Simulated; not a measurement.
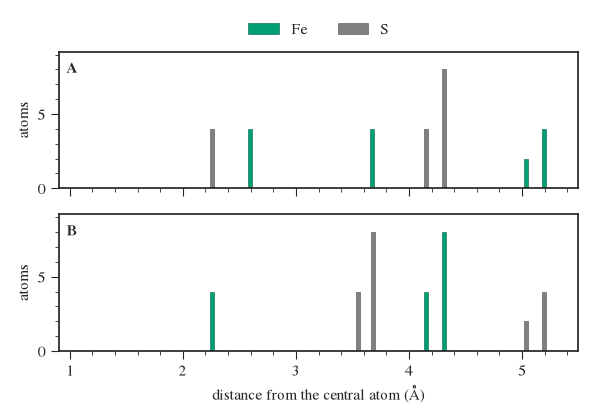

Neighbour shells computed from the structure of FeS: each bar gives the number of atoms of one element at one distance (within 0.03 Å) from a central atom. It is based on the input geometry of an electronic-structure calculation (not necessarily at equilibrium).

```
a = 3.674 Å, b = 3.674 Å, c = 5.033 Å, α = 90.00°, β = 90.00°, γ = 90.00°
Fe1  0.0000  0.0000  0.0000
Fe2  0.5000  0.5000  0.0000
S3  0.0000  0.5000  0.2602
S4  0.5000  0.0000  0.7398
```

### Which atom of the list is the centre of each panel?

panel A: Fe1 (or an equivalent site: Fe2); panel B: S3 (or an equivalent site: S4).

### List the closest shells (up to six) of each central atom.

Panel A: 4 S at 2.26 Å, 4 Fe at 2.60 Å, 4 Fe at 3.67 Å, 4 S at 4.15 Å, 8 S at 4.31 Å, 2 Fe at 5.03 Å
Panel B: 4 Fe at 2.26 Å, 4 S at 3.55 Å, 8 S at 3.68 Å, 4 Fe at 4.15 Å, 8 Fe at 4.31 Å, 2 S at 5.03 Å

The run behind this (4 atoms in its input) took 6 s of wall time on 2 threads (processor not recorded). The program was a development build.
